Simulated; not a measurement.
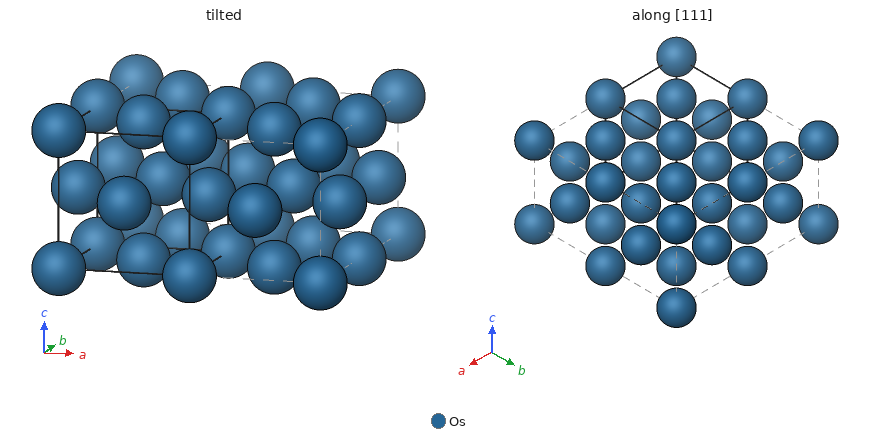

View slightly off an axis and along [111], drawn as a spheres-only model. The solid box is one drawn cell (a repeat of the simulation cell), and 2×2×1 cells are shown. Cell: a = 3.890 Å, b = 3.890 Å, c = 4.007 Å, α = 90.00°, β = 90.00°, γ = 90.00°.

Notes on the structure:

The element is osmium. Strictly the space group is I4/mmm (No. 139, within 0.01 Å). It is a distorted form of a face-centred cubic structure, space group Fm-3m (No. 225) within 0.25 Å: face-centred cubic (Cu type). The cell holds four atoms. Os sits among twelve Os in a cuboctahedral arrangement at about 2.8 Å.

The initial geometry was a structure as deposited in the Crystallography Open Database. The cell was then strained or its atoms displaced on purpose. It was the input of a calculation with the program.

At this level of theory the run's own cell isn't at rest (stretched, at -26 GPa), so its distances can differ from those at equilibrium, the more so the softer the solid.

The r2SCAN single point behind this took 20 s on one thread of Arm Neoverse V1, with a peak memory of 0.45 GiB. Command: `dft run input.yaml --threads 1 --pin off --max-ram 2560MiB --backend cpu --events-out ev --progress --plain --runs-dir out`. The host was shared with other jobs. The program was a development build.
